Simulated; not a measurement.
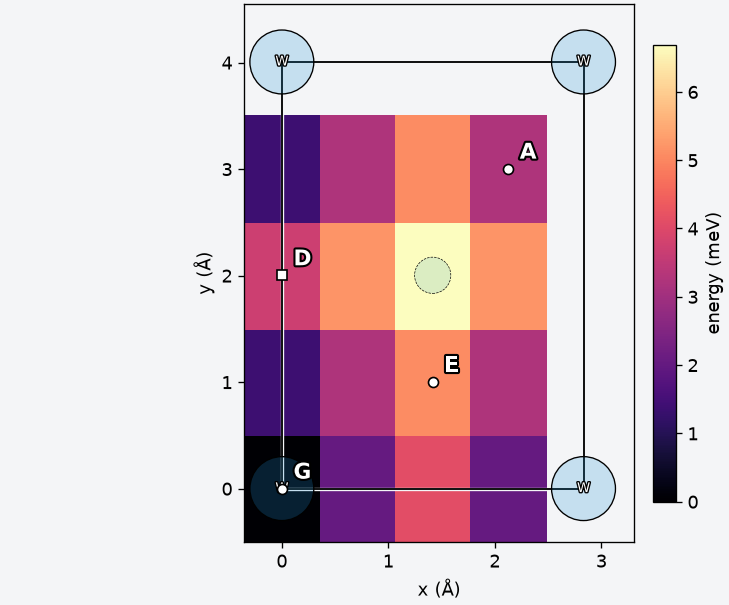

CO on a W(110) slab cut from the Fm-3m phase, its upper half relaxed before the scan (16 atoms of substrate and one adsorbate in a 2 × 2 cell). CO (O end down) is moved over the surface cell at a fixed height above a rigid substrate; the origin of the map has the adsorbate above W13; the height is held at 3.70 Å. Places are given modulo a cell vector. The map is drawn in real space over the plane of the surface. Grid: 4 × 4 points; 9 points were computed and 7 follow by symmetry. Places are given in fractions of the 1 × 1 surface cell. All energies are given in meV relative to the lowest grid point. At a fixed height the lowest place need not be the adsorption site. The runs have no spin polarisation; a magnetic state may lie lower. Theory: DFT PBE+D3(BJ), scalar-relativistic, plane waves, PAW. Settings: cutoff 420 eV, k-mesh 5×4×1, gaussian smearing 0.1 eV, no spin polarisation.

In the figure: one coloured cell a grid point, labelled circles for the atoms of the top layer and small ones for the second layer, the outline of one cell of the plane, lettered points.

Q: Rank the lettered points by energy, lowest first.

A: G (0.00 meV), A (3.22 meV), D (3.71 meV), E (5.08 meV).

PAW datasets: the set soft_1.

Cost: the run behind this (18 atoms in its input) took 21 min on 4 threads of Arm Neoverse N1. Command: `dft run input.yaml --threads 4 --pin off --max-ram 12288MiB --backend cpu --events-out ev --progress --plain --runs-dir out`. The host was shared, and the program was a development build.
